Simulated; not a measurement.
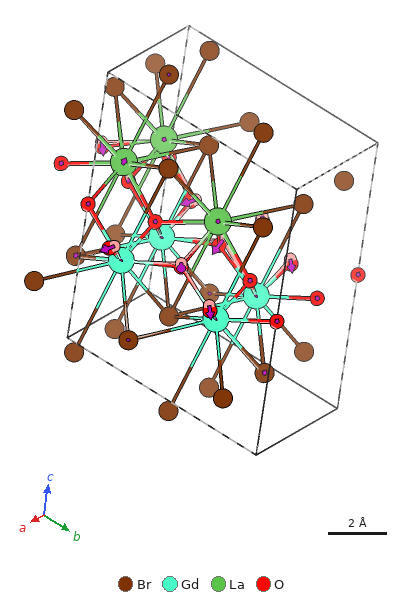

A relaxation of a defect cell of composition La$_{3}$Gd$_{4}$Br$_{8}$O$_{8}$. The starting structure is drawn faded, the final one solid; purple arrows show the displacements, 3 times their true length.

The picture is a ball-and-stick view of the cell of the calculation (origin shifted), seen slightly off an axis.

Atoms near the defect were shaken at random by about 0.03 Å in each direction, so part of the fall in energy undoes that.

Computed with an electronic-structure code, DFT PBEsol+U, scalar-relativistic, plane waves, PAW. Set-up: plane-wave cutoff 420 eV; k-point mesh 2 × 2 × 2; occupations gaussian; smearing width 0.02 eV; U Gd 3.0 eV; collinear spin; atoms relaxed in a fixed cell; force threshold 0.03 eV/Å; at most 40 steps.

Atoms of which element are displaced furthest, and by how much?

Answer. Oxygen: up to 0.23 Å, against 0.10 Å for lanthanum.

What happened in the run?

Answer. Over 4 geometry steps the energy falls by 0.446 eV per cell of the calculation. The largest force component goes from 0.84 to 0.026 eV/Å. The atom that moves furthest is an O atom (0.23 Å along [1 −1 −2]). By element the largest moves are O 0.23 Å, La 0.10 Å, Br 0.08 Å, Gd 0.03 Å. The lattice vectors keep their values. Among the contacts that change: Br–La 3.815 → 3.677 Å, Gd–O 2.307 → 2.204 Å, Gd–O 2.284 → 2.204 Å, Br–La 3.922 → 3.999 Å. Among the angles between lasting bonds that change: Gd–O–Gd 121.5° → 129.6°, Gd–O–Gd 121.8° → 129.6°, Gd–O–La 104.3° → 107.9°. Cost: 2.1 min on 8 threads of Intel(R) Xeon(R) Platinum 8175M CPU @ 2.50GHz (Skylake/Cascade Lake) (shared host), peak memory 3.3 GiB.

Limits of the set-up: the k-point mesh may be coarse for a cell with partly filled bands; the periodic images lie only 8.0 Å apart, so the values are limited by the cell's size.
